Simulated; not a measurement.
## Band-structure calculation of ZnAs2 (part 2 of 2)

The same run, continued: ZnAs2 (P2₁/c, 24 atoms in the cell); DFT PBE, scalar-relativistic, plane waves, PAW, no spin polarisation; cutoff 420 eV, 4×6×6 k-mesh, Gaussian smearing of 0.01 eV. The structure derives from an entry of the Crystallography Open Database.

Geometry of the input (Å; fractional positions):
```
9.3882  0.0000  -0.0243
0.0000  7.7851  0.0000
-1.7427  0.0000  7.9412
Zn 0.3886  0.1004  0.2232
Zn 0.6114  0.6004  0.2768
Zn 0.6114  0.8996  0.7768
Zn 0.3886  0.3996  0.7232
Zn 0.0805  0.7490  0.3944
Zn 0.9195  0.2490  0.1056
Zn 0.9195  0.2510  0.6056
Zn 0.0805  0.7510  0.8944
As 0.2433  0.4918  0.4365
As 0.7567  0.9918  0.0635
As 0.7567  0.5082  0.5635
As 0.2433  0.0082  0.9365
As 0.3850  0.4241  0.2196
As 0.6150  0.9241  0.2804
As 0.6150  0.5759  0.7804
As 0.3850  0.0759  0.7196
As 0.0673  0.2554  0.3924
As 0.9327  0.7554  0.1076
As 0.9327  0.7446  0.6076
As 0.0673  0.2446  0.8924
As 0.2379  0.0123  0.4330
As 0.7621  0.5123  0.0670
As 0.7621  0.9877  0.5670
As 0.2379  0.4877  0.9330
```

### Output, continued
```
  k-point 1: bands = ["-28.3325", "-28.3323", "-28.3303", "-28.3301", "-28.3083", "-28.3082", "-28.3065", "-28.3064", "-28.2765", "-28.2764", "-28.2725", "-28.2725", "-28.2595", "-28.2595", "-28.2537", "-28.2536", "-28.2442", "-28.2441", "-28.2382", "-28.2382", "-28.2278", "-28.2277", "-28.2186", "-28.2184", "-28.2017", "-28.2017", "-28.2010", "-28.2010", "-28.1831", "-28.1829", "-28.1826", "-28.1824", "-28.1741", "-28.1740", "-28.1722", "-28.1720", "-28.1665", "-28.1663", "-28.1597", "-28.1595",
      "-28.1560", "-28.1560", "-28.1553", "-28.1553", "-28.1494", "-28.1493", "-28.1478", "-28.1477", "-28.1364", "-28.1362", "-28.1326", "-28.1325", "-28.1248", "-28.1248", "-28.1248", "-28.1247", "-28.1128", "-28.1125", "-28.1125", "-28.1124", "-28.1035", "-28.1032", "-28.1032", "-28.1032", "-28.0769", "-28.0766", "-28.0765", "-28.0765", "-28.0384", "-28.0384", "-28.0383", "-28.0382", "-28.0121", "-28.0121", "-28.0118", "-28.0118", "-27.9865", "-27.9865", "-27.9857", "-27.9857",
      "-5.9318", "-5.5262", "-5.1730", "-5.0583", "-4.7088", "-4.5764", "-3.8578", "-3.6998", "-3.2515", "-3.1976", "-2.5446", "-2.2617", "-1.8859", "-1.7854", "-1.7812", "-1.1851", "0.3305", "0.3734", "0.3799", "0.3852", "0.4054", "0.4149", "0.4167", "0.4218", "0.4246", "0.4303", "0.4408", "0.4440", "0.4494", "0.4642", "0.4664", "0.4792", "0.4999", "0.5060", "0.5186", "0.5365", "0.5398", "0.5412", "0.5432", "0.5482",
      "0.5670", "0.5687", "0.5709", "0.5865", "0.5915", "0.5917", "0.5976", "0.6008", "0.6322", "0.6428", "0.6588", "0.6707", "0.7058", "0.7349", "0.7751", "1.0866", "1.8163", "1.8917", "1.9836", "2.3046", "2.6137", "2.7222", "3.3087", "3.4820", "3.7020", "3.8792", "3.9705", "4.0477", "4.2973", "4.3096", "4.7005", "4.7427", "4.8199", "4.9594", "4.9987", "5.1664", "5.4162", "5.6542", "5.8149", "6.0061",
      "6.1257", "6.2603", "6.3183", "6.3203", "6.3715", "6.7755", "6.8105", "7.0614", "8.1020", "8.5317", "8.5456", "8.9708", "9.2197", "9.2990", "9.3849", "9.6526", "9.7217", "9.7713", "9.8246", "9.9383", "10.0508", "10.2644", "10.4048", "10.6530", "10.8278", "11.0598", "11.1871", "11.3443", "11.4426", "11.6178", "11.6661", "11.9926", "12.0007", "12.0496", "12.2152", "12.4604", "12.6057", "12.6483", "12.9522", "13.0859",
      "13.3467", "13.5811", "13.6979", "14.0482", "14.2161", "14.3303", "14.4429", "14.4750", "14.5285", "14.7378", "14.9513", "14.9864", "15.1700", "15.4509", "15.5138", "15.7785", "15.8293", "16.1175", "16.1364", "16.2952", "16.4762", "16.5128", "16.6663", "16.9193", "16.9297", "17.1953", "17.2173", "17.2534"]
  k-point 2: bands = ["-28.3321", "-28.3320", "-28.3308", "-28.3307", "-28.3078", "-28.3078", "-28.3068", "-28.3067", "-28.2756", "-28.2755", "-28.2733", "-28.2733", "-28.2588", "-28.2587", "-28.2558", "-28.2557", "-28.2419", "-28.2418", "-28.2388", "-28.2388", "-28.2261", "-28.2260", "-28.2208", "-28.2206", "-28.2016", "-28.2015", "-28.2012", "-28.2011", "-28.1830", "-28.1828", "-28.1827", "-28.1825", "-28.1734", "-28.1734", "-28.1725", "-28.1723", "-28.1650", "-28.1649", "-28.1608", "-28.1607",
      "-28.1564", "-28.1563", "-28.1558", "-28.1557", "-28.1489", "-28.1489", "-28.1480", "-28.1480", "-28.1354", "-28.1353", "-28.1332", "-28.1332", "-28.1248", "-28.1248", "-28.1247", "-28.1247", "-28.1128", "-28.1126", "-28.1124", "-28.1124", "-28.1034", "-28.1033", "-28.1032", "-28.1032", "-28.0768", "-28.0767", "-28.0765", "-28.0765", "-28.0384", "-28.0383", "-28.0383", "-28.0382", "-28.0120", "-28.0120", "-28.0118", "-28.0118", "-27.9864", "-27.9863", "-27.9859", "-27.9859",
      "-5.8176", "-5.4529", "-5.4136", "-5.2032", "-4.5047", "-4.3778", "-4.0288", "-3.9567", "-3.1051", "-2.9888", "-2.7312", "-2.5096", "-1.7437", "-1.7128", "-1.5857", "-1.2576", "0.3456", "0.3741", "0.3744", "0.3838", "0.3952", "0.4043", "0.4182", "0.4207", "0.4252", "0.4340", "0.4354", "0.4416", "0.4451", "0.4586", "0.4682", "0.4908", "0.4924", "0.4978", "0.5129", "0.5172", "0.5307", "0.5440", "0.5512", "0.5561",
      "0.5578", "0.5649", "0.5754", "0.5826", "0.5941", "0.5946", "0.6026", "0.6193", "0.6250", "0.6347", "0.6366", "0.6542", "0.7047", "0.7607", "0.8291", "1.0409", "1.9093", "1.9479", "2.0563", "2.3810", "2.9871", "3.1492", "3.2370", "3.3204", "3.6493", "3.6677", "3.8331", "3.8648", "4.1407", "4.4088", "4.5611", "4.5996", "4.8218", "4.8777", "4.8917", "5.1699", "5.5502", "5.5823", "5.6257", "5.9559",
      "5.9787", "6.2180", "6.2908", "6.3096", "6.3426", "6.4447", "6.5326", "6.7167", "8.4971", "8.6919", "8.9215", "9.1121", "9.1711", "9.3476", "9.5130", "9.6983", "9.9050", "9.9354", "10.1581", "10.1965", "10.2534", "10.3818", "10.4463", "10.6200", "10.8225", "10.9049", "11.2844", "11.4681", "11.5395", "11.6248", "11.9651", "11.9747", "12.2545", "12.2714", "12.6638", "12.7044", "12.7363", "12.8763", "13.0033", "13.1154",
      "13.2131", "13.6104", "13.6562", "13.8370", "13.8769", "14.2633", "14.3146", "14.4125", "14.4768", "14.5754", "14.6200", "14.8792", "14.9802", "15.3713", "15.4874", "15.6368", "15.6994", "15.7558", "15.8372", "16.0491", "16.3367", "16.5079", "16.5843", "16.7217", "16.7610", "16.8158", "17.0345", "17.1200"]
  k-point 55: bands = ["-28.3315", "-28.3315", "-28.3314", "-28.3314", "-28.3073", "-28.3073", "-28.3072", "-28.3072", "-28.2745", "-28.2745", "-28.2744", "-28.2744", "-28.2576", "-28.2576", "-28.2575", "-28.2575", "-28.2400", "-28.2400", "-28.2400", "-28.2400", "-28.2236", "-28.2236", "-28.2234", "-28.2234", "-28.2014", "-28.2014", "-28.2013", "-28.2013", "-28.1828", "-28.1828", "-28.1827", "-28.1827", "-28.1729", "-28.1729", "-28.1727", "-28.1727", "-28.1629", "-28.1629", "-28.1628", "-28.1628",
      "-28.1561", "-28.1561", "-28.1561", "-28.1561", "-28.1485", "-28.1485", "-28.1485", "-28.1485", "-28.1343", "-28.1343", "-28.1341", "-28.1341", "-28.1250", "-28.1250", "-28.1248", "-28.1248", "-28.1125", "-28.1125", "-28.1125", "-28.1125", "-28.1032", "-28.1032", "-28.1032", "-28.1032", "-28.0767", "-28.0767", "-28.0766", "-28.0766", "-28.0383", "-28.0383", "-28.0383", "-28.0383", "-28.0119", "-28.0119", "-28.0119", "-28.0119", "-27.9861", "-27.9861", "-27.9861", "-27.9861",
      "-5.4699", "-5.4699", "-5.4257", "-5.4257", "-4.3970", "-4.3970", "-4.2392", "-4.2392", "-2.9729", "-2.9729", "-2.7605", "-2.7605", "-1.5256", "-1.5256", "-1.4064", "-1.4064", "0.3841", "0.3841", "0.3878", "0.3878", "0.3953", "0.3953", "0.4076", "0.4076", "0.4179", "0.4179", "0.4299", "0.4299", "0.4386", "0.4386", "0.4527", "0.4527", "0.4917", "0.4917", "0.5080", "0.5080", "0.5321", "0.5321", "0.5369", "0.5369",
      "0.5720", "0.5720", "0.5744", "0.5744", "0.5791", "0.5791", "0.5798", "0.5798", "0.6582", "0.6582", "0.6894", "0.6894", "0.8398", "0.8398", "0.9455", "0.9455", "2.6292", "2.6292", "2.7051", "2.7051", "3.0812", "3.0812", "3.1299", "3.1299", "3.5881", "3.5881", "3.6819", "3.6819", "3.9973", "3.9973", "4.1083", "4.1083", "4.3967", "4.3967", "4.6290", "4.6290", "5.3864", "5.3864", "5.6911", "5.6911",
      "6.0442", "6.0442", "6.1094", "6.1094", "6.3818", "6.3818", "6.5901", "6.5901", "9.0781", "9.0781", "9.2176", "9.2176", "9.5643", "9.5643", "9.6971", "9.6971", "9.9705", "9.9705", "10.2949", "10.2949", "10.6067", "10.6067", "10.7618", "10.7618", "11.0411", "11.0411", "11.0756", "11.0756", "12.4201", "12.4201", "12.5848", "12.5848", "12.8527", "12.8527", "12.8889", "12.8889", "12.9513", "12.9513", "13.1673", "13.1673",
      "13.6075", "13.6075", "13.6235", "13.6235", "13.9011", "13.9011", "14.0073", "14.0073", "14.3490", "14.3490", "14.4128", "14.4128", "14.6060", "14.6060", "14.8770", "14.8770", "15.2899", "15.2899", "15.6123", "15.6123", "15.9544", "15.9544", "16.2638", "16.2638", "16.4824", "16.4824", "16.6086", "16.6086"]
--- Löwdin populations: 24 sites ---
  site symbol       q [e]
     0     Zn     10.8188
     1     Zn     10.8188
     2     Zn     10.8188
     3     Zn     10.8188
     4     Zn     10.7887
     5     Zn     10.7887
     6     Zn     10.7887
     7     Zn     10.7887
     8     As     15.4643
     9     As     15.4643
    10     As     15.4643
    11     As     15.4643
    12     As     15.4613
    13     As     15.4613
    14     As     15.4613
    15     As     15.4613
    16     As     15.4927
    17     As     15.4927
    18     As     15.4927
    19     As     15.4927
    20     As     15.4592
    21     As     15.4592
    22     As     15.4592
    23     As     15.4592
  spilling = 0.006131 (of n_electrons = 336.000000)
```

### File populations.tsv
```
# site	symbol	l	j	q
# orbitals = lowdin
# n_electrons = 336.000000
# spilling = 0.006131
0	Zn	0_4S	-	0.852973
0	Zn	2_3D	-	9.965793
1	Zn	0_4S	-	0.852973
1	Zn	2_3D	-	9.965793
2	Zn	0_4S	-	0.852973
2	Zn	2_3D	-	9.965793
3	Zn	0_4S	-	0.852973
3	Zn	2_3D	-	9.965793
4	Zn	0_4S	-	0.827364
4	Zn	2_3D	-	9.961368
5	Zn	0_4S	-	0.827364
5	Zn	2_3D	-	9.961368
6	Zn	0_4S	-	0.827364
6	Zn	2_3D	-	9.961368
7	Zn	0_4S	-	0.827364
7	Zn	2_3D	-	9.961368
8	As	0_4S	-	1.766290
8	As	1_4P	-	3.698981
8	As	2_3D	-	9.999056
9	As	0_4S	-	1.766290
9	As	1_4P	-	3.698981
9	As	2_3D	-	9.999056
10	As	0_4S	-	1.766290
10	As	1_4P	-	3.698981
10	As	2_3D	-	9.999056
11	As	0_4S	-	1.766290
11	As	1_4P	-	3.698981
11	As	2_3D	-	9.999056
12	As	0_4S	-	1.762727
12	As	1_4P	-	3.699424
12	As	2_3D	-	9.999123
13	As	0_4S	-	1.762727
13	As	1_4P	-	3.699424
13	As	2_3D	-	9.999123
14	As	0_4S	-	1.762727
14	As	1_4P	-	3.699424
14	As	2_3D	-	9.999123
15	As	0_4S	-	1.762727
15	As	1_4P	-	3.699424
15	As	2_3D	-	9.999123
16	As	0_4S	-	1.740244
16	As	1_4P	-	3.753452
16	As	2_3D	-	9.998956
17	As	0_4S	-	1.740244
17	As	1_4P	-	3.753452
17	As	2_3D	-	9.998956
18	As	0_4S	-	1.740244
18	As	1_4P	-	3.753452
18	As	2_3D	-	9.998956
19	As	0_4S	-	1.740244
19	As	1_4P	-	3.753452
19	As	2_3D	-	9.998956
20	As	0_4S	-	1.767655
20	As	1_4P	-	3.692486
20	As	2_3D	-	9.999081
21	As	0_4S	-	1.767655
21	As	1_4P	-	3.692486
21	As	2_3D	-	9.999081
22	As	0_4S	-	1.767655
22	As	1_4P	-	3.692486
22	As	2_3D	-	9.999081
23	As	0_4S	-	1.767655
23	As	1_4P	-	3.692486
23	As	2_3D	-	9.999081
```

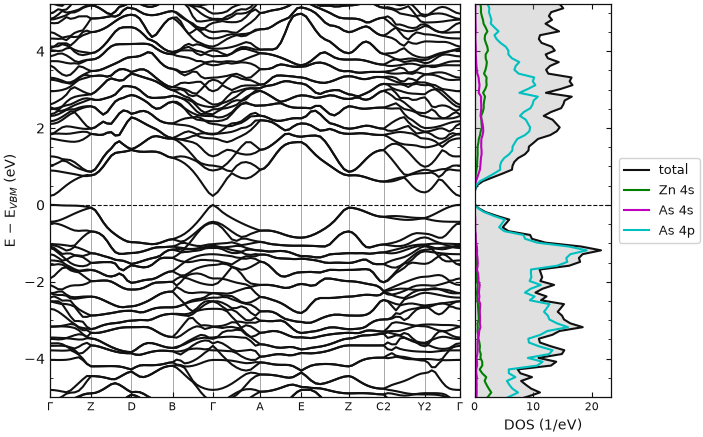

Fig. 1: Band structure along Γ–Z–D–B–Γ–A–E–Z–C2–Y2–Γ and density of states (projected on Löwdin-orthogonalised atomic shells), with energies from the valence-band top. There is a gap of 0.23 eV on this path, direct, at Γ.

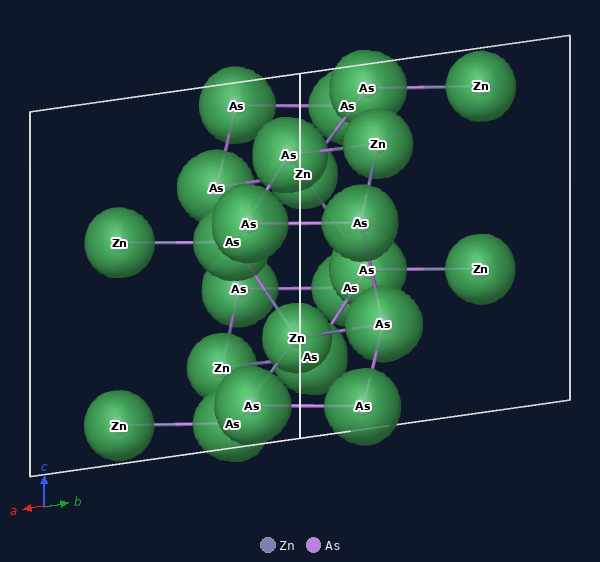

Fig. 2: Isosurface of the valence pseudo-density at 0.8 e/Å³ (green), seen along [110]. Sticks mark near contacts. The outline is the cell set on symmetry axes. At this value the density breaks into separate islands; it holds about 75 % of the electrons treated as valence. It is pinched off along the Zn–As (2.44 Å), As–As (2.45 Å), Zn–As (2.49 Å) and Zn–As (2.54 Å) contacts. On the grid the lowest density along these lines, outside the cores, is 0.44 e/Å³ (Zn–As, 2.44 Å), 0.56 e/Å³ (As–As, 2.45 Å), 0.41 e/Å³ (Zn–As, 2.49 Å) and 0.38 e/Å³ (Zn–As, 2.54 Å). Core electrons are frozen (PAW), so the fields are smoothed inside the atomic spheres.

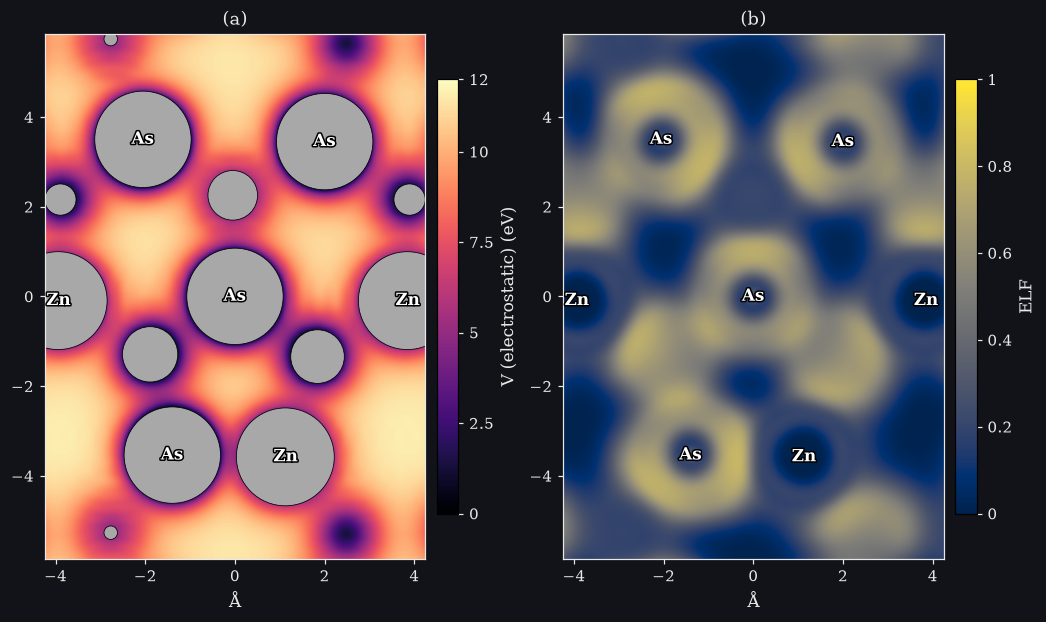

Fig. 3: (a) electrostatic potential energy of an electron; (b) ELF on the (101̄) plane of the conventional cell. Grey discs, where drawn, cover atomic cores. Outside the cores the potential energy rises away from the atoms and is highest about 2.6 Å from the nearest atoms; outside the discs it spans about 11 eV, and its zero is arbitrary.

### Key numbers

| quantity | value |
| --- | --- |
| outcome | converged |
| space group (tolerance 0.01 Å) | P2₁/c (14) |
| electrons treated | 336 |
| free energy | −104254.2493 eV |
| Fermi energy | 7.561 eV |
| gap on the k-point mesh | 0.23 eV |
| gap on the band path | 0.23 eV |
| pressure | 0.00 GPa |
| largest force (length of the vector) | 0.003 eV/Å |
| hardware | 8 threads of Intel Xeon @ 2.50GHz (Skylake/Cascade Lake), 189 GiB of memory available, shared host |
| wall time | 10 min (CPU time 75 min) |
| peak memory | 13 GiB |
